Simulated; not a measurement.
# Calculations on AlN

## 1. Vibrations

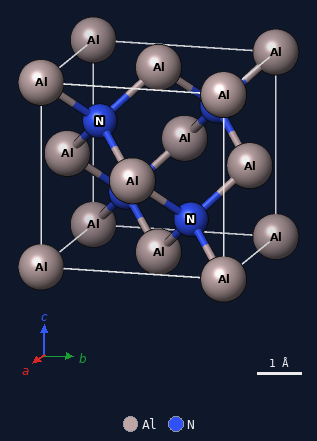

Lattice vibrations of crystalline AlN at 0.98 times its rest volume, space group F-43m (No. 216), at the zone centre. A ball-and-stick model of the conventional cell (4 times the calculation's cell), seen slightly off an axis. Lengths and directions refer to the drawn axes.

Level of theory: DFT LDA, scalar-relativistic, plane waves, PAW. Settings: plane-wave cutoff 420 eV; k-point mesh 10 × 10 × 10; occupations fixed; no spin polarisation.

Frequencies are those without the non-analytic (LO–TO) term.

Give the spectrum at this point.

Answer. The calculation's cell holds 2 atoms, so there are 3 optical modes, in 1 level. The optical modes span T₂. No level is unstable.

| level | symmetry | frequency (cm⁻¹) | activity |
| --- | --- | --- | --- |
| 1 | T₂ | 684 | infrared- and Raman-active |

The modes drawn as arrows (one member of each degenerate set):

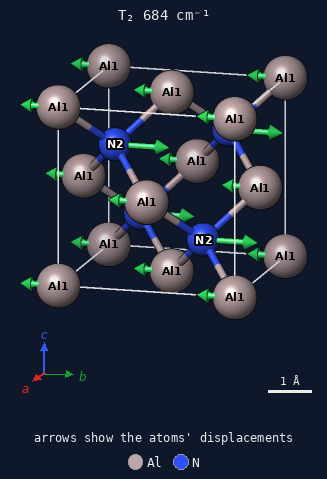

## 2. Vibrations

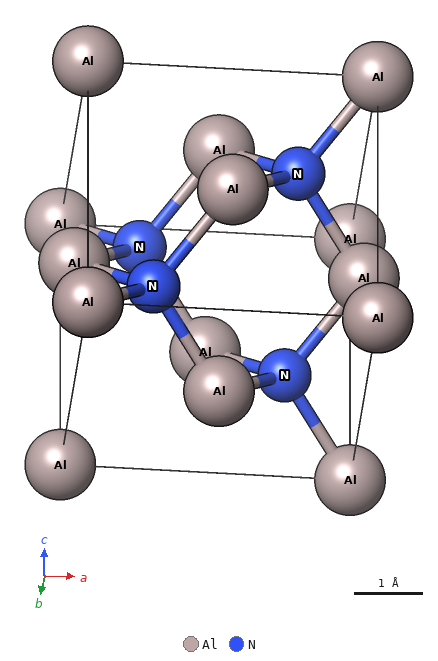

Phonons of solid AlN relaxed at 11 GPa, at the zone centre. The picture is a ball-and-stick view of the conventional cell (4 times the calculation's cell), seen from a free direction. Lengths and directions refer to the drawn axes.

All numbers below come from DFT PBE, scalar-relativistic, plane waves, PAW.

Input file:
```yaml
crystal:
  lattice:
    - [0.0, 2.1640311976, 2.1640311976]
    - [2.1640311976, 0.0, 2.1640311976]
    - [2.1640311976, 2.1640311976, 0.0]
  atoms:
    - { symbol: Al, position: [0.0, 0.0, 0.0] }
    - { symbol: "N", position: [0.75, 0.75, 0.75] }
basis:
  ecutwfc: 420
kpoints:
  mp_grid: { grid: [10, 10, 10] }
hamiltonian:
  xc: pbe
scf:
  occupations: { method: fixed }
output:
  eigenvalues: true
phonons:
  method: dfpt
  dielectric: true
  rigid_motions: translations
  eigenvectors: true
```

Run as
```bash
dft run input.yaml --threads 1 --pin off --max-ram 3072MiB --backend cpu --events-out ev --progress --plain --runs-dir out
```

Frequencies are those without the non-analytic (LO–TO) term.

Q: Which optical modes does it have, at what frequencies, and is it stable there?

A: The calculation's cell holds 2 atoms, so there are 3 optical modes, in 1 level. The optical modes span T₂. No level is unstable.

| level | symmetry | frequency (cm⁻¹) | activity |
| --- | --- | --- | --- |
| 1 | T₂ | 683 | infrared- and Raman-active |

The modes drawn as arrows (one member of each degenerate set):

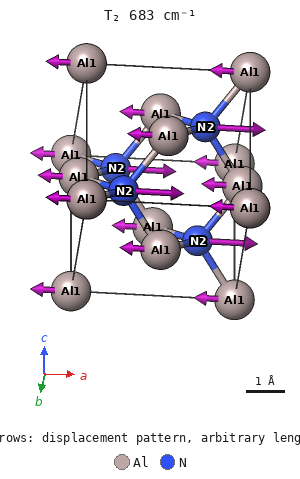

## 3. One mode

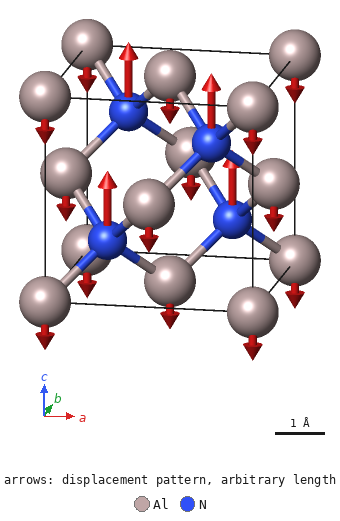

One vibrational mode of solid AlN at 0.98 times its rest volume at the zone centre. The red arrows give the relative displacements of the atoms. A ball-and-stick model of the conventional cell (4 times the calculation's cell), seen slightly off an axis. Lengths and directions refer to the drawn axes.

Computed with DFT PBE, scalar-relativistic, plane waves, PAW.

Input file:
```yaml
crystal:
  lattice:
    - [0.0, 2.1868109078, 2.1868109078]
    - [2.1868109078, 0.0, 2.1868109078]
    - [2.1868109078, 2.1868109078, 0.0]
  atoms:
    - { symbol: Al, position: [0.0, 0.0, 0.0] }
    - { symbol: "N", position: [0.75, 0.75, 0.75] }
basis:
  ecutwfc: 420
kpoints:
  mp_grid: { grid: [10, 10, 10] }
hamiltonian:
  xc: pbe
scf:
  occupations: { method: fixed }
output:
  eigenvalues: true
phonons:
  method: dfpt
  dielectric: true
  rigid_motions: translations
  eigenvectors: true
```

Command:
```bash
dft run input.yaml --threads 1 --pin off --max-ram 3072MiB --backend cpu --events-out ev --progress --plain --runs-dir out
```

Frequencies are those without the non-analytic (LO–TO) term.

> Describe the mode and give its frequency.

This is the T₂ mode (triply degenerate; one member of the set is drawn) at 653 cm⁻¹, the only optical level, infrared- and Raman-active by symmetry. The N sublattice moves against the Al sublattice, along c; the kinetic energy is shared as N 66 %, Al 34 %. Its infrared intensity is 49 (D/Å)²/amu for the set. The value is the transverse one; the longitudinal partner lies at 888 cm⁻¹.

## 4. One mode

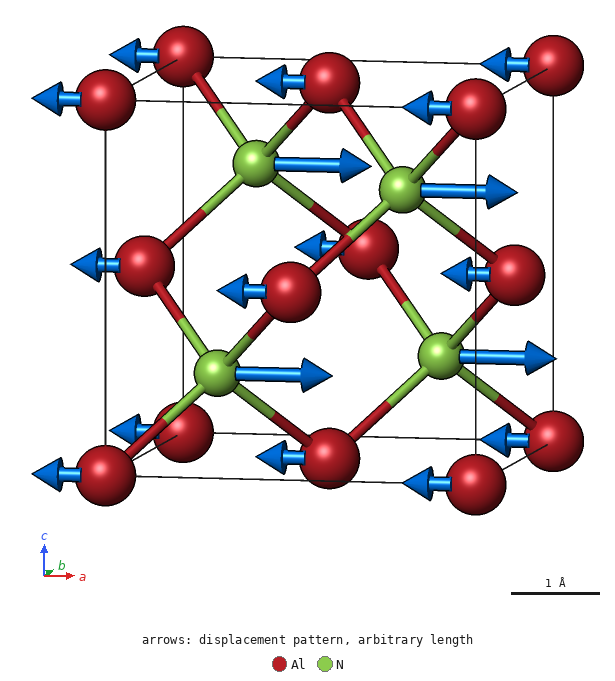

One vibrational mode of crystalline AlN relaxed at 6 GPa at the zone centre. Displacements are drawn as blue arrows; their common scale and sign are arbitrary. The picture is a ball-and-stick view of the conventional cell (4 times the calculation's cell), seen slightly off an axis. Lengths and directions refer to the drawn axes.

Method: DFT PBEsol, scalar-relativistic, plane waves, PAW. Settings: plane-wave cutoff 420 eV; k-point mesh 10 × 10 × 10; occupations fixed; target pressure 6 GPa; no spin polarisation.

Frequencies are those without the non-analytic (LO–TO) term.

> What mode is this, and where does it lie in the spectrum?

This is the T₂ mode (triply degenerate; one member of the set is drawn) at 20.2 THz, the only optical level, infrared- and Raman-active by symmetry. The N sublattice moves against the Al sublattice, along a; the kinetic energy is shared as N 66 %, Al 34 %. Its infrared intensity is 49 (D/Å)²/amu for the set. The value is the transverse one; the longitudinal partner lies at 908 cm⁻¹.

## 5. Softest mode

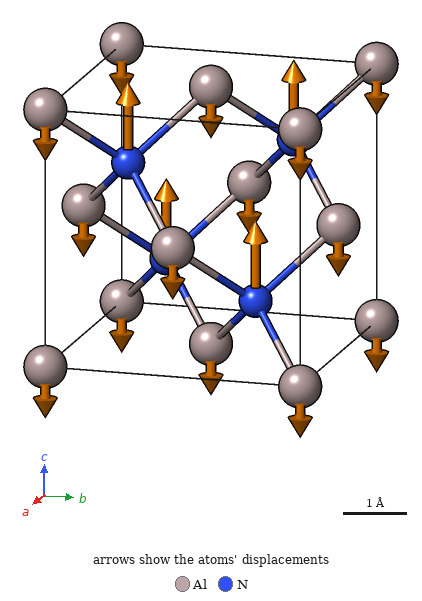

The lowest optical mode of solid AlN relaxed at 15 GPa, space group F-43m (No. 216), at the zone centre. Displacements are drawn as orange arrows; their common scale and sign are arbitrary. Style: ball-and-stick. Shown: the conventional cell (4 times the calculation's cell), slightly off an axis. Lengths and directions refer to the drawn axes.

The calculation used DFT LDA, scalar-relativistic, plane waves, PAW.

The input:
```yaml
crystal:
  lattice:
    - [0.0, 2.1258778874, 2.1258778874]
    - [2.1258778874, 0.0, 2.1258778874]
    - [2.1258778874, 2.1258778874, 0.0]
  atoms:
    - { symbol: Al, position: [0.0, 0.0, 0.0] }
    - { symbol: "N", position: [0.75, 0.75, 0.75] }
basis:
  ecutwfc: 420
kpoints:
  mp_grid: { grid: [10, 10, 10] }
hamiltonian:
  xc: lda
scf:
  occupations: { method: fixed }
output:
  eigenvalues: true
phonons:
  method: dfpt
  dielectric: true
  rigid_motions: translations
  eigenvectors: true
```

Run as
```bash
dft run input.yaml --threads 1 --pin off --max-ram 3072MiB --backend cpu --events-out ev --progress --plain --runs-dir out
```

Frequencies are those without the non-analytic (LO–TO) term.

Question: Is this crystal at a minimum with respect to the drawn distortion?

Answer: Yes: this softest mode has a real frequency, and so have all others here. That speaks for this wave vector alone: the rest of the zone isn't judged here. This is the T₂ mode (triply degenerate; one member of the set is drawn) at 726 cm⁻¹, the only optical level, infrared- and Raman-active by symmetry. The N sublattice moves against the Al sublattice, along c; the kinetic energy is shared as N 66 %, Al 34 %. Its infrared intensity is 48 (D/Å)²/amu for the set. The value is the transverse one; the longitudinal partner lies at 964 cm⁻¹.

## 6. Softest mode

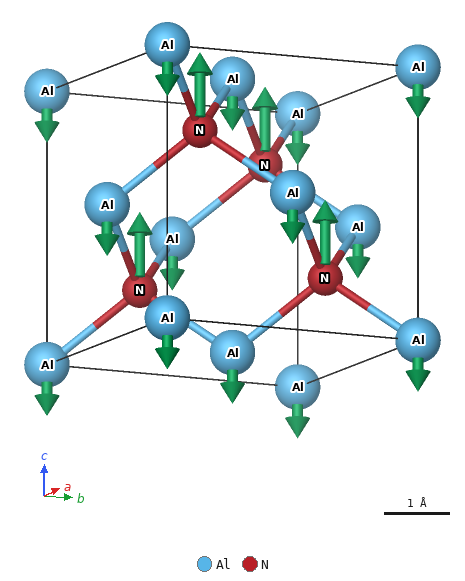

The lowest optical mode of solid AlN relaxed at 3 GPa, space group F-43m (No. 216), at the zone centre. The green arrows give the relative displacements of the atoms. The picture is a ball-and-stick view of the conventional cell (4 times the calculation's cell), seen from a free direction. Lengths and directions refer to the drawn axes.

Method: DFT LDA, scalar-relativistic, plane waves, PAW. (plane-wave cutoff 420 eV; k-point mesh 10 × 10 × 10; occupations fixed; target pressure 3 GPa; no spin polarisation)

Frequencies are those without the non-analytic (LO–TO) term.

Question: Is the structure stable against all modes at this point?

Answer: Yes: this softest mode has a real frequency, and so have all others here. That speaks for this wave vector alone: the rest of the zone isn't judged here. This is the T₂ mode (triply degenerate; one member of the set is drawn) at 84.0 meV, the only optical level, infrared- and Raman-active by symmetry. The N sublattice moves against the Al sublattice, along c; the kinetic energy is shared as N 66 %, Al 34 %. Its infrared intensity is 49 (D/Å)²/amu for the set. The value is the transverse one; the longitudinal partner lies at 915 cm⁻¹.

Wall-clock times: LDA phonon run (3 runs), 11 to 12 s each on one thread of Intel Xeon Platinum 8559C (Emerald Rapids); PBE phonon run (2 runs), 11 to 12 s each on one thread of AMD EPYC 9R45 (Zen 5); PBEsol phonon run, 29 s on one thread of Intel Xeon Platinum 8259CL (Skylake/Cascade Lake). This isn't a like-for-like benchmark. The hosts were shared with other jobs. The program was a development build.
